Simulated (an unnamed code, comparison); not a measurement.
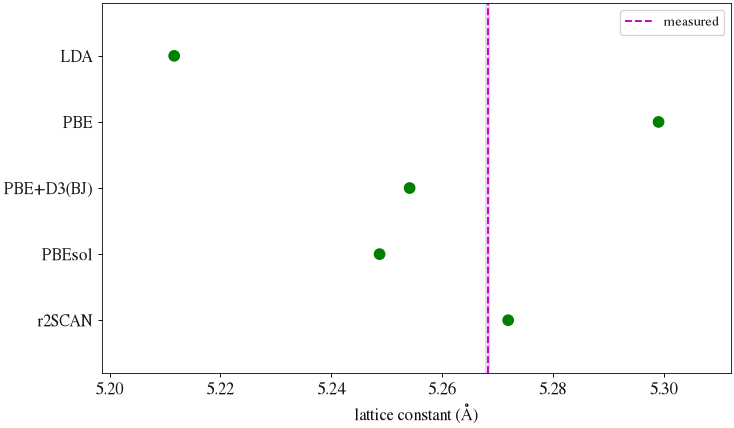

Plotted: lattice constant a (P6_3/mmc, standard setting) by several levels of theory beside the measured value for ZrRe₂, space group P6_3/mmc (No. 194).

Calculation (unnamed code): density functional and related methods for the ideal system with static nuclei, beside a published experiment.

```
                setting  value
measurement temperature  300 K
```

The measurement: powder XRD, Rietveld refinement; arc-melted polycrystal, not annealed.

Settings: LDA: 420 eV, k mesh 9×9×4, own relaxed cell; PBE: 420 eV, k mesh 9×9×4, own relaxed cell; PBE+D3(BJ): 420 eV, k mesh 9×9×4, own relaxed cell; PBEsol: 420 eV, k mesh 9×9×4, own relaxed cell; r2SCAN: 500 eV, k mesh 9×9×4, own relaxed cell.

Question: What is the measured value?

Answer: The measured value is 5.2682 ± 0.0005 Å.

Question: Which level comes nearest, and how far is each from the measurement?

Answer: Nearest: r2SCAN. From nearest to farthest: r2SCAN 5.272 (+0.1 %); PBE+D3(BJ) 5.254 (−0.3 %); PBEsol 5.249 (−0.4 %); PBE 5.299 (+0.6 %); LDA 5.212 (−1.1 %) (values in Å).

Question: Do the levels err to one side?

Answer: The measurement lies within the span of the levels: LDA falls short and PBE overshoots, the usual pattern of over- and underbinding.

Caveats: about the measurement and the calculation: same quantity and setting; measured at 300 K, computed for static nuclei.

Notes kept with the whole set of runs made for this paper; some concern runs or levels that aren't shown here:
- Cells, moduli and phonons were computed without spin-orbit coupling.
- The levels differ in their occupations: smearing of 0.1 eV for LDA, PBE+D3(BJ), r2SCAN; smearing of 0.15 eV for PBE, PBEsol.
- A check of the database entry that serves as start cell says: differs from other determinations; not checked by hand. It is no reference to that extent; relaxed levels don't depend on it.

Time and hardware: 10 of the runs behind this (unnamed code; inputs of 12 atoms) took 2.8 s to 22 min of wall time each (median 91 s), on 4 threads of various Arm Neoverse processors. Among them: PBEsol single point, 2.8 s; PBEsol cell relaxation (3 runs), 33 to 59 s each; LDA cell relaxation, 97 s; PBE cell relaxation, 2.2 min; PBEsol elastic-constant run, 10 min; PBE elastic-constant run, 22 min. This isn't a like-for-like benchmark. The hosts were shared, so the times are rough. The unnamed code was a development build.
